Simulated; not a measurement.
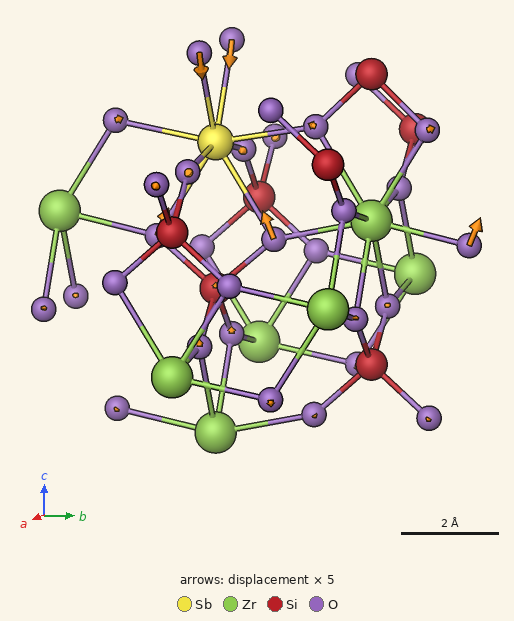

This is a relaxation of a defect cell of composition Zr₅Si₆SbO₂₄ (cell charge +1). The starting structure is drawn; orange arrows show the displacements, magnified 5 times.

A ball-and-stick model of the atoms within 5.0 Å of the atom that moves most (axes of the conventional cell (2 times the calculation's cell)), seen slightly off an axis. Lengths and directions refer to the drawn axes.

All numbers below come from DFT PBE, scalar-relativistic, plane waves, PAW. Set-up: plane-wave cutoff 420 eV; k-point mesh 2 × 2 × 2; occupations gaussian; smearing width 0.02 eV; no spin polarisation; atoms relaxed in a fixed cell; force threshold 0.03 eV/Å; at most 40 steps.

Atoms of which element are displaced furthest, and by how much?

Answer. Oxygen: up to 0.13 Å, against 0.03 Å for silicon.

Describe the change and its energy.

Answer. The energy falls by 0.485 eV per cell of the calculation in 4 accepted moves (5 points after the start). Largest force component: 1.4 eV/Å at the start, 0.016 eV/Å at the end. 1 step only repeated the SCF at the same geometry. The largest moves, 0.13 Å, are those of O atoms. By element the largest moves are O 0.13 Å, Si 0.03 Å, Zr 0.01 Å. Sb stays in place. The cell stays as it was. Among the contacts that change: O–Sb 2.344 → 2.215 Å, O–Sb 2.178 → 2.145 Å, O–Zr 2.138 → 2.166 Å, O–Zr 2.278 → 2.306 Å. Bond angles that change, for instance: O–Si–O 99.6° → 92.4°, Zr–O–Si 152.0° → 145.2°, Sb–O–Zr 110.0° → 113.8°. The run took 18 s on 8 threads of Arm Neoverse V1, on a shared host, peak memory 1.5 GiB.

Limits of the set-up: the periodic images lie only 6.7 Å apart, so the values are limited by the cell's size; the cell is charged, on a uniform background, and energies carry no finite-size correction.
